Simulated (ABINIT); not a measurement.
# BaFeO3 (Pm-3m) in ABINIT: a series of runs

One crystal, BaFeO3, is run at these levels: PBE, PBEsol; tasks: single point.

Everything below comes from runs of ABINIT 10.8.3 (patched build). Logs are shortened: lines on timing, memory, paths and dates and some standing lists are left out, and cuts for length are marked. The log counts tension as positive stress, the text compression.

**1. Starting point**

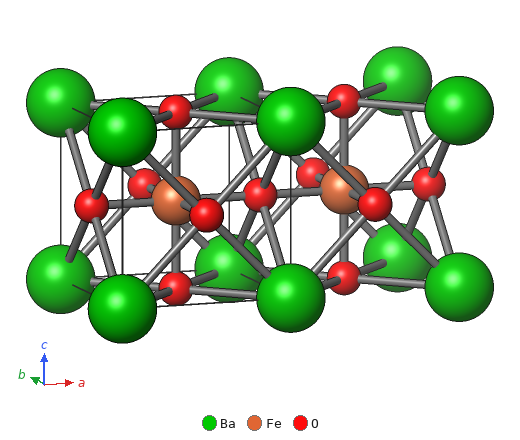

The structure, seen slightly off an axis (barium green, iron orange, oxygen red).

**2. Single point, PBE, collinear spin, ferromagnetic start (atoms moved at random, drawn with an rms of 0.05 Å)**

run.abi reads:

```
# Pseudopotentials
pp_dirpath "./"
pseudos "Ba.GGA_PBE-JTH.xml, Fe.GGA_PBE-JTH.xml, O.GGA_PBE-JTH.xml"

# Structure
acell 3*1.0 Angstrom
rprim
     4.0200000000     0.0000000000     0.0000000000
     0.0000000000     4.0200000000     0.0000000000
     0.0000000000     0.0000000000     4.0200000000
ntypat 3
znucl 56 26 8
natom 5
typat 1 2 3 3 3
xred
    -0.0018700000     0.0161630000    -0.0092520000
     0.5005160000     0.5030510000     0.5081850000
     0.5155220000    -0.0062190000     0.5154610000
    -0.0009770000     0.4941280000     0.5001240000
     0.5050590000     0.5119000000    -0.0132590000
chkprim 0
chksymtnons 0
tolsym 1.0e-6

# Plane-wave basis
ecut 26.0
pawecutdg 48.0
pawxcdev 0

# k points
kptopt 1
ngkpt 7 7 7
nshiftk 1
shiftk 0.0 0.0 0.0

# Exchange and correlation
ixc 11

# Bands and occupations
nband 28
occopt 3
tsmear 0.00183747

# Spin
nsppol 2
spinat
     0.0000000000     0.0000000000     0.0000000000
     0.0000000000     0.0000000000     3.0000000000
     0.0000000000     0.0000000000     0.0000000000
     0.0000000000     0.0000000000     0.0000000000
     0.0000000000     0.0000000000     0.0000000000

# SCF cycle
nstep 100
tolvrs 1.0e-9

# Output
iomode 3
prtwf 0
prtden 0
prteig 0
prtebands 0
enunit 1
```

Potentials or basis: JTH PAW PBE v2.0.

On the command line:

```console
$ mpirun --bind-to none -np 4 abinit run.abi > log 2>&1
```

run.abo:

```text
.Version 10.8.3 of ABINIT
 Symmetries : space group P1 (#  1); Bravais aP (primitive triclinic)
================================================================================
 Values of the parameters that define the memory need of the present run
     intxc =       0    ionmov =       0      iscf =      17    lmnmax =      18
     lnmax =       6     mgfft =      36  mpssoang =       3    mqgrid =    3001
     natom =       5  nloc_mem =       2    nspden =       2   nspinor =       1
    nsppol =       2      nsym =       1    n1xccc =       1    ntypat =       3
    occopt =       3   xclevel =       2
       mpw =        2790          nfft =       46656          nkpt =         172
Pmy_natom=         2
 PAW method is used; the additional fine FFT grid is defined by:
   mgfftf=        48    nfftf =    110592
================================================================================
================================================================================

--------------------------------------------------------------------------------
------------- Echo of variables that govern the present computation ------------
--------------------------------------------------------------------------------
 -outvars: echo values of preprocessed input variables --------
            acell      1.8897261259E+00  1.8897261259E+00  1.8897261259E+00 Bohr
              amu      1.37327000E+02  5.58470000E+01  1.59994000E+01
          chkprim           0
      chksymtnons           0
             ecut      2.60000000E+01 Hartree
           enunit           1
                       outvar_i_n : Printing only first  50 k-points.
              ixc          11
                       outvar_i_n : Printing only first  50 k-points.
         kptrlatt        7    0    0      0    7    0      0    0    7
          kptrlen      5.31768932E+01
            natom           5
            nband          28
            ngfft          36      36      36
          ngfftdg          48      48      48
             nkpt         172
           nspden           2
           nsppol           2
            nstep         100
             nsym           1
           ntypat           3
                       prtocc : prtvol=0, do not print more k-points.
                       1.000000  1.000000  1.000000  1.000000  1.000000  1.000000
                       1.000000  1.000000  1.000000  1.000000  1.000000  1.000000
                       1.000000  1.000000  1.000000  1.000000  1.000000  1.000000
                       1.000000  1.000000  1.000000  1.000000  0.000000  0.000000
                       0.000000  0.000000  0.000000  0.000000
                       1.000000  1.000000  1.000000  1.000000  1.000000  1.000000
                       1.000000  1.000000  1.000000  1.000000  1.000000  1.000000
                       1.000000  1.000000  1.000000  1.000000  1.000000  1.000000
                       1.000000  1.000000  1.000000  1.000000  0.000000  0.000000
                       0.000000  0.000000  0.000000  0.000000
                       1.000000  1.000000  1.000000  1.000000  1.000000  1.000000
                       1.000000  1.000000  1.000000  1.000000  1.000000  1.000000
                       1.000000  1.000000  1.000000  1.000000  1.000000  1.000000
                       1.000000  1.000000  1.000000  1.000000  0.000000  0.000000
[... 485 lines left out ...]
 prteigrs : prtvol=0 or 1, do not print more k-points.

 Eigenvalues (   eV  ) for nkpt= 172  k points, SPIN DOWN:
 kpt#   1, nband= 28, wtk=  0.00292, kpt=  0.0000  0.0000  0.0000 (reduced coord)
 -82.52826  -48.59973  -48.58654  -48.58178  -21.14490  -13.50536  -12.48277  -12.45790
  -6.31995   -6.31238   -6.30480    0.43992    0.46217    0.48336    2.60241    2.62800
   2.67744    3.21551    3.34731    3.41405    3.72090    3.78803    3.92140    4.52607
   4.57513    8.83487    8.87779   10.41193
 prteigrs : prtvol=0 or 1, do not print more k-points.

--- !EnergyTerms
iteration_state     : {dtset: 1, }
comment             : Components of total free energy in Hartree
kinetic             :  4.36718206941090E+01
hartree             :  5.47967413499015E+01
xc                  : -2.18530946801665E+01
Ewald energy        : -1.29087589739686E+02
psp_core            :  1.06929901174605E+01
local_psp           : -1.50023547375074E+02
PAW spherical_terms : -7.02768596405055E+00
internal            : -1.98830365597505E+02
'-kT*entropy'       : -1.66728609507335E-04
total_energy        : -1.98830532326115E+02
total_energy_eV     : -5.41045441261993E+03
...

--- !EnergyTermsDC
iteration_state     : {dtset: 1, }
comment             : '"Double-counting" decomposition of free energy'
band_energy         : -2.21638846342441E+01
Ewald energy        : -1.29087589739686E+02
psp_core            :  1.06929901174605E+01
xc_dc               : -5.24934364211372E+01
PAW spherical_terms : -5.77844165467863E+00
internal            : -1.98830362332285E+02
'-kT*entropy'       : -1.66728609507335E-04
total_energy_dc     : -1.98830529060895E+02
total_energy_dc_eV  : -5.41045432376875E+03
...

--- !EnergyTermsWithPAWCore
iteration_state     : {dtset: 1, }
comment             : 'Components of total free energy, including PAW core contributions'
Total energy        : -9.63431465756755E+03
Total energy DC     : -9.63431465430233E+03
Total energy (eV)   : -2.62163057362387E+05
Total energy DC (eV): -2.62163057273536E+05
...

 Cartesian components of stress tensor (hartree/bohr^3)
  sigma(1 1)=  1.65591918E-04  sigma(3 2)=  1.33457620E-05
  sigma(2 2)=  1.56896393E-04  sigma(3 1)= -3.86369235E-06
  sigma(3 3)=  1.32766334E-04  sigma(2 1)=  1.81431000E-06

-Cartesian components of stress tensor (GPa)         [Pressure= -4.4647E+00 GPa]
- sigma(1 1)=  4.87188243E+00  sigma(3 2)=  3.92645874E-01
- sigma(2 2)=  4.61605126E+00  sigma(3 1)= -1.13673754E-01
- sigma(3 3)=  3.90612040E+00  sigma(2 1)=  5.33788431E-02

== END DATASET(S) ==============================================================
================================================================================

 -outvars: echo values of variables after computation  --------
            acell      1.8897261259E+00  1.8897261259E+00  1.8897261259E+00 Bohr
           etotal     -1.9883052906E+02
            fcart      2.8133368965E-03 -6.3837912768E-03  5.9555732089E-03
                       2.4156333908E-03  5.4579128685E-03  3.4038910294E-03
                      -7.2491426676E-03  3.1877556103E-03 -9.8167489727E-03
                       4.9020135836E-03  2.3606783149E-03 -3.6142619143E-03
                      -2.8818412033E-03 -4.6225555170E-03  4.0715466487E-03
            rprim      4.0200000000E+00  0.0000000000E+00  0.0000000000E+00
                       0.0000000000E+00  4.0200000000E+00  0.0000000000E+00
                       0.0000000000E+00  0.0000000000E+00  4.0200000000E+00
           strten      1.6559191791E-04  1.5689639344E-04  1.3276633386E-04
                       1.3345762004E-05 -3.8636923498E-06  1.8143100006E-06
           xangst     -7.5174000000E-03  6.4975260000E-02 -3.7193040000E-02
                       2.0120743200E+00  2.0222650200E+00  2.0429037000E+00
                       2.0723984400E+00 -2.5000380000E-02  2.0721532200E+00
                      -3.9275400000E-03  1.9863945600E+00  2.0104984800E+00
                       2.0303371800E+00  2.0578380000E+00 -5.3301180000E-02
             xred     -1.8700000000E-03  1.6163000000E-02 -9.2520000000E-03
                       5.0051600000E-01  5.0305100000E-01  5.0818500000E-01
                       5.1552200000E-01 -6.2190000000E-03  5.1546100000E-01
                      -9.7700000000E-04  4.9412800000E-01  5.0012400000E-01
                       5.0505900000E-01  5.1190000000E-01 -1.3259000000E-02
 Calculation completed.
```

Wall time 10 min (4 MPI ranks of Arm Neoverse V1, shared host); peak memory 1.2 GiB.

Results:

```
Free energy                                           : -5410.4543 eV
Pressure                                              : -4.5 GPa
Largest force                                         : 0.649 eV/Å
Band gap on the k mesh                                : none (metal or under the smearing width)
Net moment                                            : 3.86 μB per cell
Site moments                                          : Ba +0.01; Fe +3.17; O +0.16 μB
Valence electrons inside the program's atomic spheres : Ba 6.54; Fe 14.11; O 4.50, 4.49
```

Forces on the atoms (eV/Å):
```
Ba   0.145 -0.328  0.306
Fe   0.124  0.281  0.175
O   -0.373  0.164 -0.505
O    0.252  0.121 -0.186
O   -0.148 -0.238  0.209
```

Caveat: this set's barium file shifts pressures by 1.5 GPa and gaps by 0.1 eV against other sets; a cell with one magnetic atom can't hold antiferromagnetic order, which such compounds often take; semilocal functionals often make such compounds metallic where correlation or magnetic order opens a gap, which also shifts bond lengths.

**3. Single point, PBEsol, collinear spin, ferromagnetic start**

run.abi reads:

```
# Pseudopotentials
pp_dirpath "./"
pseudos "Ba.GGA_PBE-JTH.xml, Fe.GGA_PBE-JTH.xml, O.GGA_PBE-JTH.xml"

# Structure
acell 7.596699021 7.596699021 7.596699021
rprim
     1.0000000000     0.0000000000     0.0000000000
     0.0000000000     1.0000000000     0.0000000000
     0.0000000000     0.0000000000     1.0000000000
ntypat 3
znucl 56 26 8
natom 5
typat 1 2 3 3 3
xred
     0.0000000000     0.0000000000     0.0000000000
     0.5000000000     0.5000000000     0.5000000000
     0.5000000000     0.0000000000     0.5000000000
     0.0000000000     0.5000000000     0.5000000000
     0.5000000000     0.5000000000     0.0000000000

# Plane-wave basis
ecut 26.0
pawecutdg 48.0
pawxcdev 0

# k points
kptopt 1
ngkpt 7 7 7
nshiftk 1
shiftk 0.0 0.0 0.0

# Exchange and correlation
ixc -116133

# Bands and occupations
nband 28
occopt 3
tsmear 0.05 eV

# Spin
nsppol 2
spinat
     0.0000000000     0.0000000000     0.0000000000
     0.0000000000     0.0000000000     3.0000000000
     0.0000000000     0.0000000000     0.0000000000
     0.0000000000     0.0000000000     0.0000000000
     0.0000000000     0.0000000000     0.0000000000

# SCF cycle
nstep 100
tolvrs 1.0e-9

# Output
iomode 3
prtwf 0
prtden 0
prteig 0
prtebands 0
enunit 1
```

Potentials or basis: JTH PAW PBE v2.0.

On the command line:

```console
$ abinit run.abi > log 2>&1
```

Run time: 7.1 min. Hardware: 1 thread of Intel Xeon Platinum 8259CL at 2.50GHz (Skylake/Cascade Lake), shared host; peak memory 0.22 GiB.

Results (log left out):

```yaml
Free_energy: -5404.3961 eV
Pressure: -11.5 GPa
Band_gap_on_the_k_mesh: none (metal or under the smearing width)
Net_moment: 3.86 μB per cell
Site_moments: Ba +0.01; Fe +3.16; O +0.16 μB
Valence_electrons_inside_the_program's_atomic_spheres: Ba 6.53; Fe 14.09; O 4.44
```

Levels at points of the mesh, in eV from the Fermi level:
Spin up:
```tsv
k point	band 20	band 21	band 22	band 23	band 24	band 25	band 26	band 27	band 28
(0.00, 0.00, 0.00)	-1.64	-1.64	-1.64	-0.78	-0.78	-0.78	4.71	4.71	5.96
```
Spin down:
```
           k point  band 18  band 19  band 20  band 21  band 22  band 23
(0.00, 0.00, 0.00)    -0.44    -0.44    -0.44    -0.28    -0.28    -0.28
```

Caveat: this set's barium file shifts pressures by 1.5 GPa and gaps by 0.1 eV against other sets; the PAW data sets were made with another functional, which shifts forces and pressure a little; a cell with one magnetic atom can't hold antiferromagnetic order, which such compounds often take; semilocal functionals often make such compounds metallic where correlation or magnetic order opens a gap, which also shifts bond lengths.
